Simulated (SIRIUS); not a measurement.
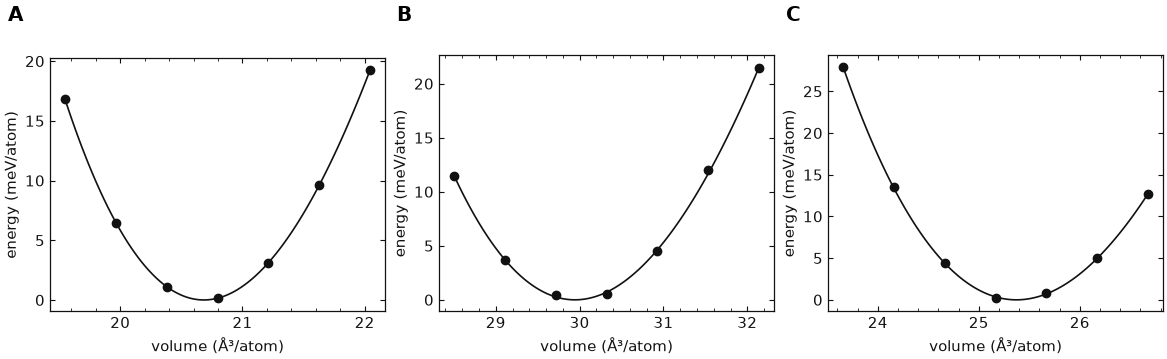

Each panel shows the energy against volume for one of these solids: BaO, Fm-3m (No. 225); InP, F-43m (No. 216); Pb, Fm-3m (No. 225).

How it was computed, with SIRIUS 7.12.0: all-electron LAPW DFT, no spin polarisation; energies at scaled volumes of the given cell, shape and fractions fixed, counted from the fit's minimum, third-order Birch-Murnaghan fit. Level: PBEsol.

Q: Match the panels to the solids.

A: A is BaO (energy from 0.18 meV/atom to 19.28 meV/atom, V0 20.68 Å³/atom, B0 77.7 GPa); B is Pb (energy from 0.43 meV/atom to 21.44 meV/atom, V0 29.94 Å³/atom, B0 48.6 GPa); C is InP (energy from 0.20 meV/atom to 27.87 meV/atom, V0 25.37 Å³/atom, B0 67.2 GPa).

For Pb, limits of the calculation: spin-orbit coupling left out, heavy elements.

Timing: 3 timed runs behind this (PBEsol equation of state) took 5.1 to 12 min of wall time each, on one thread of Arm Neoverse V1 or Arm Neoverse V2. The hosts were shared with other jobs, which can slow a run.
